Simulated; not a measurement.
A series of calculations on ZnS

## 1. Relaxation

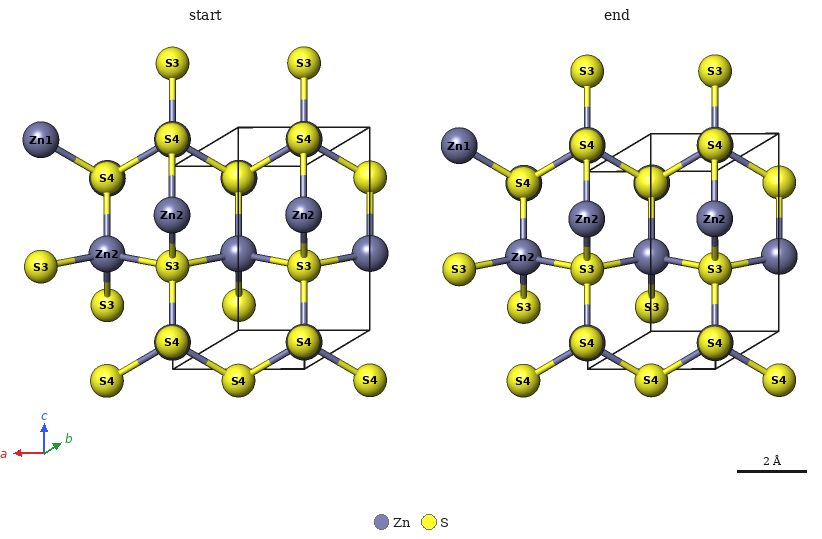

The structure of solid ZnS (set up in P6_3mc) before (left) and after (right) a relaxation, at one scale.

A ball-and-stick model of the cell of the calculation, repeated 2 × 1 × 1 with one cell outlined, seen from a free direction.

Case: relaxed again under DFT LDA, scalar-relativistic, plane waves, PAW.

All numbers below come from an electronic-structure code, DFT LDA, scalar-relativistic, plane waves, PAW. Settings: plane-wave cutoff 420 eV; k-point mesh 9 × 9 × 6; occupations gaussian; smearing width 0.02 eV; no spin polarisation; cell and atoms relaxed; force threshold 0.005 eV/Å; at most 50 steps.

Question: Summarise the run.

Answer: Over 4 accepted moves (5 points after the start) the energy falls by 0.128 eV per cell of the calculation. Largest force component left free by the constraints: 0.0059 eV/Å at the start, 0.00014 eV/Å at the end. The pressure goes from −5.92 to 0.00 GPa. The SCF was repeated once at an unchanged geometry on a basis and grid sized afresh for the cell, which shifted the energy by 1.8 meV per cell of the calculation at most. The atoms keep their places relative to the cell (all moves are under 0.005 Å). The drawn cell changes as follows: a = b 3.846 → 3.738 Å (−2.8 %), c 6.305 → 6.143 Å (−2.6 %); the volume changes by −7.9 %. Near-neighbour distances that change, for instance: Zn1–S3 2.362 → 2.296 Å, Zn1–S4 2.357 → 2.293 Å. The space group stays P6_3mc (No. 186). The run took 49 s on 1 thread of Arm Neoverse V2 (shared host), peak memory 0.34 GiB.

## 2. Relaxation

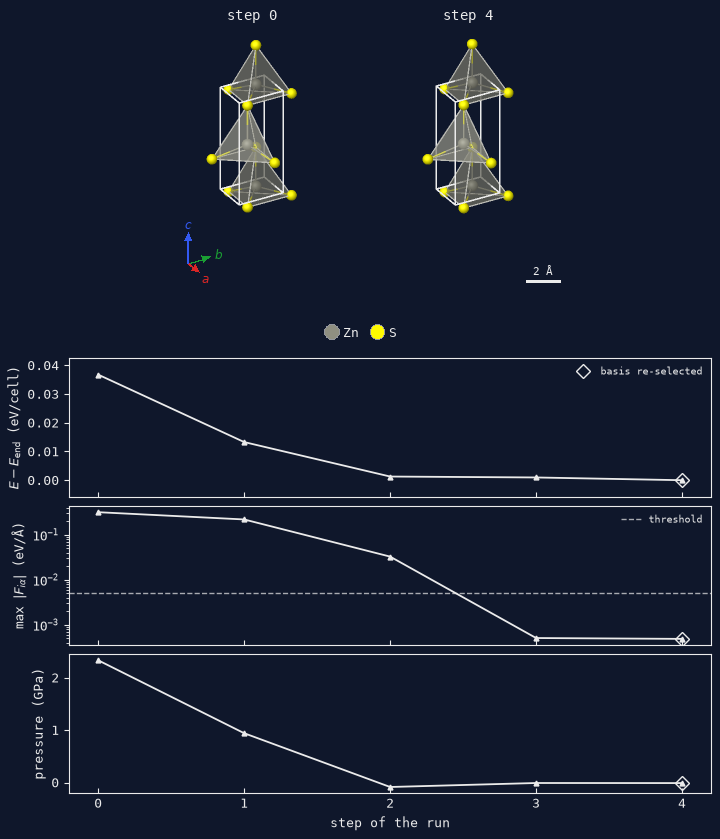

First and last geometry of a relaxation of crystalline ZnS (set up in P6_3mc), with the history of the run. The picture is a polyhedral view of the cell of the calculation, seen slightly off an axis.

These are results of DFT PBE, scalar-relativistic, plane waves, PAW, not measurements.

Input
```yaml
crystal:
  lattice:
    - [3.811, 0.0, 0.0]
    - [-1.9055, 3.3004228138, 0.0]
    - [0.0, 0.0, 6.234]
  atoms:
    - { symbol: Zn, position: [0.3333333333, 0.6666666667, 0.0] }
    - { symbol: Zn, position: [0.6666666667, 0.3333333333, 0.5] }
    - { symbol: S, position: [0.3333333333, 0.6666666667, 0.385] }
    - { symbol: S, position: [0.6666666667, 0.3333333333, 0.885] }
basis:
  ecutwfc: 420
kpoints:
  mp_grid: { grid: [9, 9, 6] }
hamiltonian:
  xc: pbe
scf:
  occupations: { method: gaussian, width: 0.02 }
output:
  forces: true
  stress: true
  eigenvalues: true
  write_density: true
  write_potential: true
  elf: true
  volumetric_format: npy
relax:
  adjacent_minimum: "off"
  f_tol: 0.005
  max_steps: 80
  cell: { stress_tol: 0.05 }
```

Run as
```bash
dft run input.yaml --threads 1 --pin off --max-ram 2560MiB --backend cpu --events-out ev --progress --plain --runs-dir out
```

Q: What do the curves and the structures tell?

A: It converged. The largest moves relative to the cell, 0.033 Å, are those of Zn1, Zn2, S3 and S4. S3 goes along −c. Largest moves by element: S 0.033 Å, Zn 0.033 Å. Cell: a = b 3.811 → 3.846 Å (+0.9 %), c 6.234 → 6.305 Å (+1.1 %). Volume +3.0 %. Near-neighbour distances that change, for instance: Zn1–S4 2.314 → 2.357 Å, Zn1–S3 2.400 → 2.362 Å. The space group stays P6_3mc (No. 186). Over 3 accepted moves (4 points after the start) the energy falls by 36.8 meV per cell of the calculation. Largest force component left free by the constraints: 0.32 eV/Å at the start, 0.00049 eV/Å at the end. The pressure goes from 2.33 to −0.01 GPa. The SCF was repeated once at an unchanged geometry on a basis and grid sized afresh for the cell, which shifted the energy by 1.0 meV per cell of the calculation at most.

```json
{"step": "0", "E − E(0), meV/atom": "0.00", "largest force component, eV/Å": "0.3194", "pressure, GPa": "2.33", "volume, Å³/atom": "19.603", "note": ""}
{"step": "1", "E − E(0), meV/atom": "-5.87", "largest force component, eV/Å": "0.2203", "pressure, GPa": "0.94", "volume, Å³/atom": "19.947", "note": ""}
{"step": "2", "E − E(0), meV/atom": "-8.87", "largest force component, eV/Å": "0.0329", "pressure, GPa": "-0.09", "volume, Å³/atom": "20.211", "note": ""}
{"step": "3", "E − E(0), meV/atom": "-8.95", "largest force component, eV/Å": "0.0005", "pressure, GPa": "-0.01", "volume, Å³/atom": "20.188", "note": ""}
{"step": "4", "E − E(0), meV/atom": "-9.19", "largest force component, eV/Å": "0.0005", "pressure, GPa": "-0.01", "volume, Å³/atom": "20.188", "note": "same geometry, new basis"}
```

## 3. Dynamics

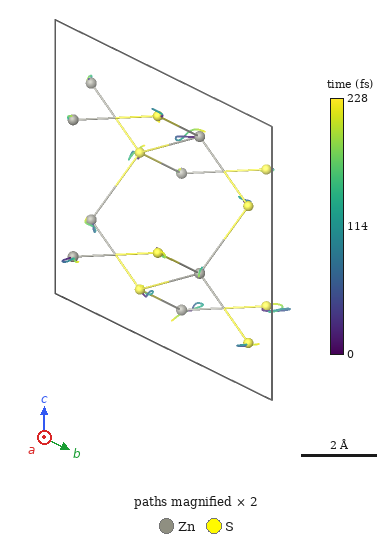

A Born-Oppenheimer molecular dynamics run of a 16-atom cell of ZnS (set up in P6_3mc), 228 fs long. Lines trace each atom's path, coloured by time; spheres stand at the starting positions. The excursions are magnified 2 times. Seen along the a axis in the simulation cell.

These are results of DFT PBEsol, scalar-relativistic, plane waves, PAW, not measurements. Set-up: plane-wave cutoff 420 eV; k-point mesh 2 × 2 × 2; Fermi-Dirac smearing 0.0388 eV; volume 1.01 times that of the reference cell; constant energy (NVE); velocities drawn for 450 K; time step 6 fs.

Question: What do the traces tell about the motion?

Answer: Root-mean-square distances from the starting positions over the second half, with the common drift of all atoms taken out: Zn 0.14 Å, S 0.12 Å. That is small against the typical shortest distance between atoms in the first frame, about 2.3 Å: the atoms vibrate about their sites and the arrangement holds. The total energy stays between 0 and 0.66 meV per atom of its start. A straight-line fit has a slope that amounts to +0.029 meV per atom over 228 fs (under 0.1 % of the mean kinetic energy), and the ripple about it is 1.7 % of the kinetic energy's fluctuation. With a drift under 2 % and a ripple under 7 %, the integration is accurate. The time step of 6 fs is long for the fastest vibrations here (lightest element sulfur).

Cost: 90 s on 4 threads of Arm Neoverse V2, with other jobs on the host, peak memory 0.84 GiB.
